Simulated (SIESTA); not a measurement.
System: MgBr₂ (space group P-3m1).

How it was computed, with SIESTA 5.4.2: DFT in numerical atomic orbitals with pseudopotentials, no spin polarisation; energies at scaled volumes of the given cell, shape and fractions fixed, counted from the fit's minimum, third-order Birch-Murnaghan fit. All runs: no spin polarisation.

- k mesh: 8×8×5
- occupations: Fermi–Dirac
- smearing width: 0.05 eV
- potentials: PseudoDojo 0.4 standard, converted to PSML, two zetas on semicore shells

Describe the result: the pressure against volume, with one curve for each functional. The cases: PBEsol; LDA.

The fitted equilibrium volumes, smallest first, are LDA 25.360, PBEsol 26.401 Å³/atom. The fitted bulk moduli, smallest first, are PBEsol 39.8, LDA 43.8 GPa. For PBEsol, the pressure falls from 3.12 GPa at volume 24.66 Å³/atom to −1.85 GPa at 27.81 Å³/atom, and changes sign near 26.41 Å³/atom. For LDA, the pressure falls from 1.31 GPa at volume 24.66 Å³/atom to −3.34 GPa at 27.81 Å³/atom, and changes sign near 25.37 Å³/atom.

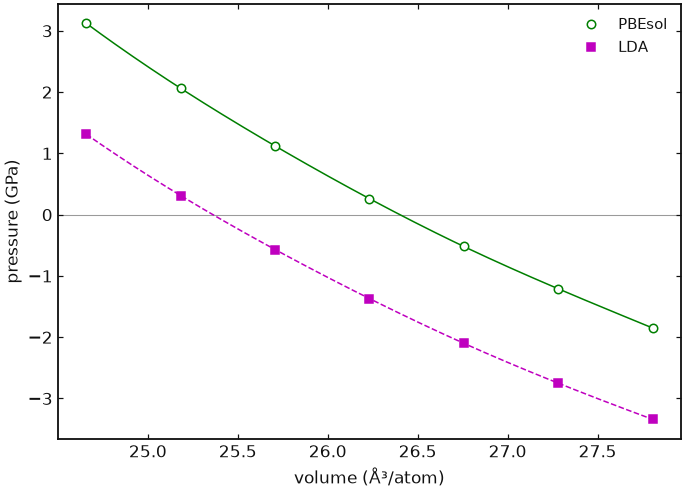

Limits of the calculation: mulliken charges of long orbitals; the atomic fractions, and in a volume scan the shape, are frozen while scaling, which makes layered, chain and framework solids too stiff.

Wall time of the runs with 3 atoms in the input: PBEsol single point (7 runs), 27 to 29 s each; LDA single point (7 runs), 63 to 70 s each; PBEsol equation of state, 3.3 min; LDA equation of state, 7.8 min. They ran on one thread of Arm Neoverse V1 or Intel Xeon at 2.5 GHz (Skylake/Cascade Lake). Each time covers all that its run computed. The hosts were shared, so the times are rough.
